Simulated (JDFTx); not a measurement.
# Energy of AlP along an even scaling of the cell

System: AlP (2 atoms in the cell).
Method: Kohn-Sham DFT of a periodic cell, LDA, PseudoDojo-SR-LDA-0.4.1-standard, no spin polarisation (JDFTx 1.7.0 (patched build)).

The 7 runs differ only in the geometry, by an even scaling of the cell at fixed fractional positions. The structure derives from an entry of the Crystallography Open Database.

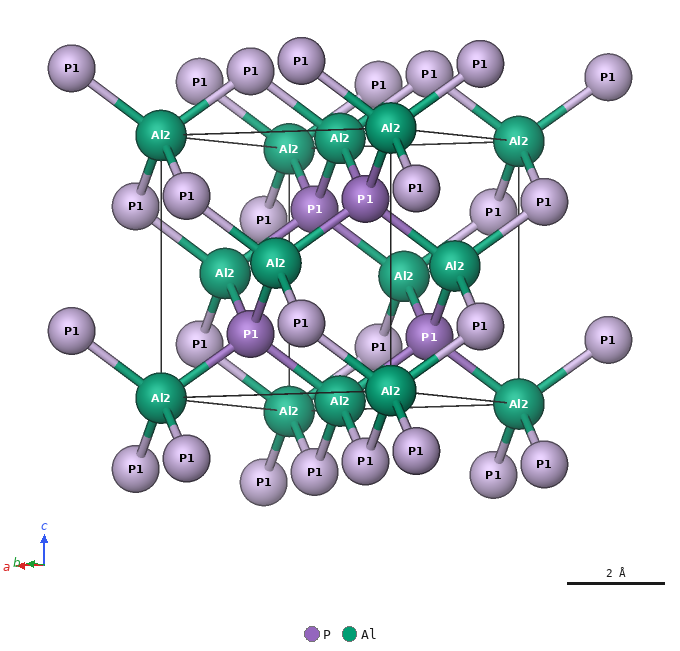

Figure 1. The structure of run 4 (ball-and-stick view of the cell 4 times as large as that of the calculation, set on its symmetry axes, seen at an oblique angle; neighbours outside the cell are drawn fainter; atoms are numbered from 1 in the order of the input).

## Input of run 4
```
lattice Face-Centered Cubic 10.3008971053
coords-type Lattice
ion P      0.7500000000     0.7500000000     0.7500000000 1
ion Al     0.0000000000     0.0000000000     0.0000000000 1

ion-species pseudo/P.upf
ion-species pseudo/Al.upf
elec-cutoff 24 192
elec-ex-corr lda-PW
kpoint-folding 8 8 8
elec-smearing Fermi 0.0018374661
elec-n-bands 9
electronic-SCF nIterations 100 energyDiffThreshold 1e-09
electronic-minimize nIterations 30 energyDiffThreshold 1e-7
forces-output-coords Cartesian

dump-name run.$VAR
dump End Ecomponents EigStats BandEigs Kpoints Forces Stress ElecDensity Dtot KEdensity
```

Command:
```bash
jdftx -c 1 -i AlP.in -o AlP.out
```

Lattice vectors (Å) and fractional positions of run 4:
```
   0.000000    2.725500    2.725500
   2.725500    0.000000    2.725500
   2.725500    2.725500    0.000000
P   0.750000  0.750000  0.750000
Al  0.000000  0.000000  0.000000
```

Run 2 has the same physical settings and fractional positions; its lattice vectors (Å) are:
```
   0.000000    2.688664    2.688664
   2.688664    0.000000    2.688664
   2.688664    2.688664    0.000000
```

## Results, with one run withheld

```tsv
run	volume per atom (Å³)	free energy per atom, from the lowest run given (meV)	pressure (GPa)	gap on the mesh (eV)
1	19.031	13.30	4.78	1.32
2	19.436	?	?	?
3	19.841	0.00	0.61	1.41
4	20.246	0.74	−1.18	1.44
5	20.651	5.76	−2.78	1.48
6	21.056	14.64	−4.23	1.52
7	21.461	27.01	−5.54	1.55
```

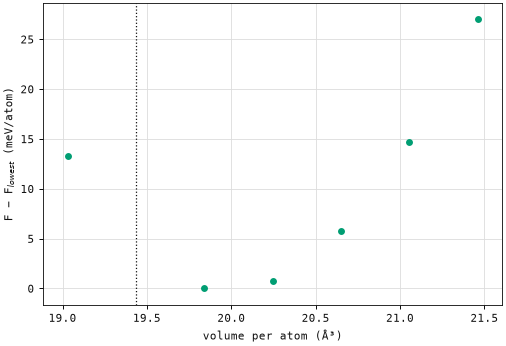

Figure 2. Free energy per atom of the runs given; the dotted line marks run 2.

What should run 2 give?

A cubic polynomial in V^(−2/3) (the Birch–Murnaghan form), fitted to the 6 runs given, misses them by under 0.01 meV per atom. With x = V^(−2/3) − 0.13414 Å⁻², it reads F = 1.6829 − 2295.4 x + 6.7866e+05 x² + 2.8888e+05 x³ (meV per atom). At run 2 it gives 4.01 meV per atom, and the run itself gives 4.01. The slope of the fit gives a pressure −dF/dV of 2.59 GPa there, and the run prints 2.59 GPa. The fit has its minimum at 19.976 Å³ per atom, where V d²F/dV² gives 89.5 GPa: the bulk modulus at this level, since symmetry fixes the shape and the positions. The gap on the mesh goes, without turning, from 1.32 eV in run 1 to 1.55 eV in run 7; run 2 has 1.37 eV. These are gaps of this functional on this mesh, which can miss the band edges; they aren't the measured gap.

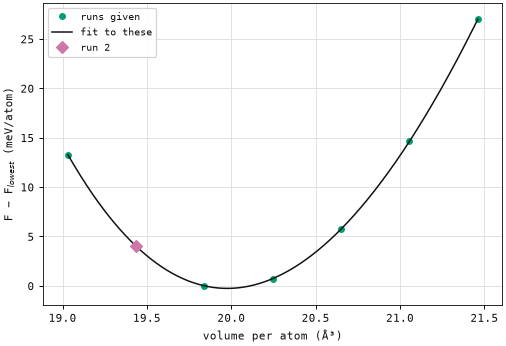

Figure 3. The fit and the withheld run.

## Some lines of the output (run 2)
```
[...]
unit cell volume = 262.323
     Etot =       -8.8236554719987375
        F =       -8.8236554729150818
	HOMO-LUMO gap: +0.050202
	Optical gap  : +0.127924 at state 0 ( [ +0.000000 +0.000000 +0.000000 ] spin 0 )
```

Time and hardware: 7 timed runs behind this (LDA equation of state; inputs of 2 atoms) took 15 to 28 s of wall time each (median 23 s), on one thread of Intel Xeon Platinum 8488C (Sapphire Rapids). The hosts were shared with other jobs.
